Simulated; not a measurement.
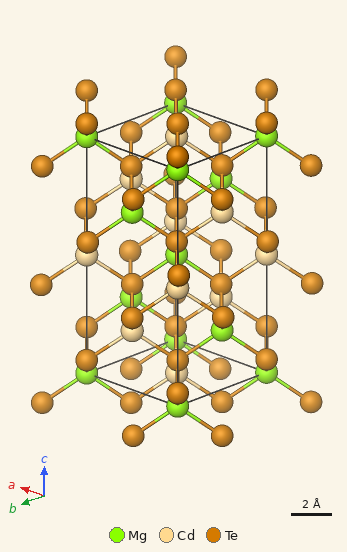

This is a crystal of MgCdTe$_{2}$ (set up in I-42d) in its unrelaxed database cell. Style: ball-and-stick. Shown: the conventional cell (2 times the calculation's cell), from a free direction. Lengths and directions refer to the drawn axes.

Method: DFT PBE, scalar-relativistic, plane waves, PAW. (plane-wave cutoff 420 eV; k-point mesh 6 × 6 × 6; occupations gaussian; smearing width 0.02 eV; no spin polarisation)

The variant: The cell is strained by +6.5 % along c and +3.5 % across it (volume +14.1 %) and the Te atoms are displaced by 0.09 Å relative to the cell. No relaxation follows.

What does the calculation give for the changed structure?

The energy rises by 50.6 meV per atom. Pressure: 0.8 GPa before, −3.0 GPa after. The principal stresses (compression positive) are −3.3 GPa along c and −2.8 GPa across it. The largest forces, 0.38 eV/Å, act on 4 Te atoms of the calculation's cell. The forces point straight back along the displacements (cosine −1.00). The gap on the k-mesh: 1.53 eV before, 1.04 eV after. Near-neighbour distances before and after: Cd–Te 2.843 → 3.023 Å, Mg–Te 2.800 → 2.878 Å. The space group stays I-42d (No. 122).

The changed structure in the same view:

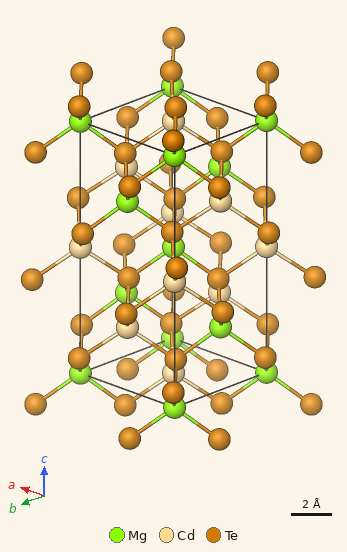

Run times: of two timed runs behind this (PBE single point; inputs of 8 atoms), the shorter took 78 s of wall time and the longer 90 s, on one thread of Arm Neoverse V2. Launch command: `dft run input.yaml --threads 1 --pin off --max-ram 2560MiB --backend cpu --events-out ev --progress --plain --runs-dir out`. The hosts were shared, and the program was a development build.
